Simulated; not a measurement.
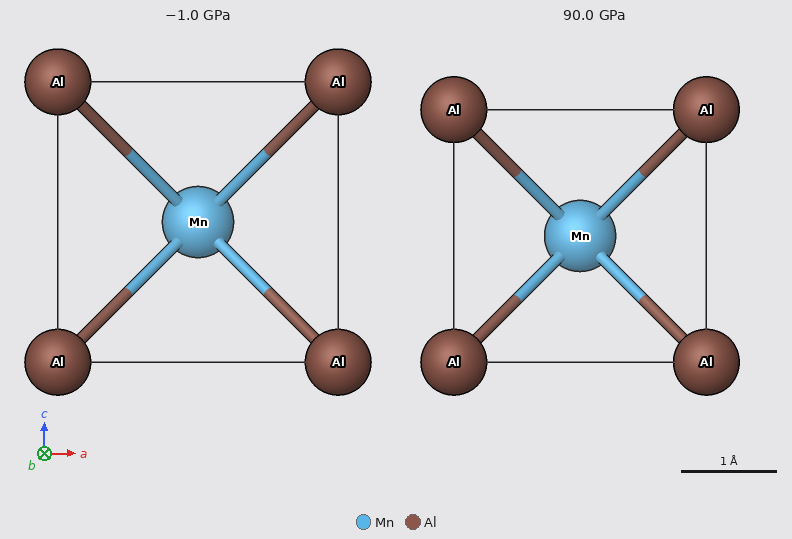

A crystal of MnAl (set up in Pm-3m), relaxed (cell and atoms) at several target pressures. The picture shows the first and the last member. Style: ball-and-stick. Shown: the cell of the calculation, along the b axis.

Computed with an electronic-structure code: DFT PBE, scalar-relativistic, plane waves, PAW. Set-up: plane-wave cutoff 420 eV; k-point mesh 14 × 14 × 14 at −1.0 to 25.0, 16 × 16 × 16 at 50.0 and 90.0 GPa; occupations gaussian; smearing width 0.1 eV; collinear spin; cell and atoms relaxed; force threshold 0.008 eV/Å.

```
pressure (GPa)  volume (Å³/atom)  a (Å)
          −1.0            12.848  2.951
           0.0            12.764  2.944
           1.0                 ?      ?
           4.0            12.453  2.920
          12.0            11.935  2.879
          25.0            11.265  2.824
          50.0            10.361  2.747
          90.0             9.394  2.658
```

> Estimate the missing row from the others, and compare with the calculation.

Murnaghan's form V = V₀(1 + B′P/B₀)^(−1/B′), with V₀ = 12.764 Å³ from the row at zero pressure, fits the other rows with B₀ = 158 GPa and B′ = 3.72 (largest miss 0.007 Å³). At 1.0 GPa it gives 12.764 × (1 + 3.72 × 1.0/158)^(−1/3.72) = 12.684 Å³ per atom. The calculation gives 12.683 Å³/atom (a = 2.938 Å). The estimate is 0.001 Å³/atom too high. From the first member to the last: Mn–Mn 2.951 → 2.658 Å, Al–Mn 2.556 → 2.302 Å.

The whole series:

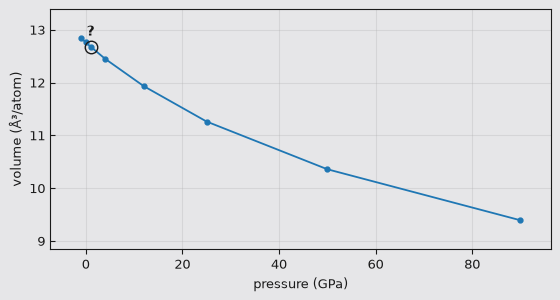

The cells carry a magnetic moment (1.8 to 1.5 μB per cell, summed over the sites, first to last member); only the order that this cell allows was tried.

Cost: 8 of the runs behind this (inputs of 2 atoms) took 12 to 30 s of wall time each (median 23 s), on one thread of Intel Xeon 6975P-C (Granite Rapids), where recorded. For example: PBE cell relaxation, 12 s. Some hosts were shared, and the program was a development build.
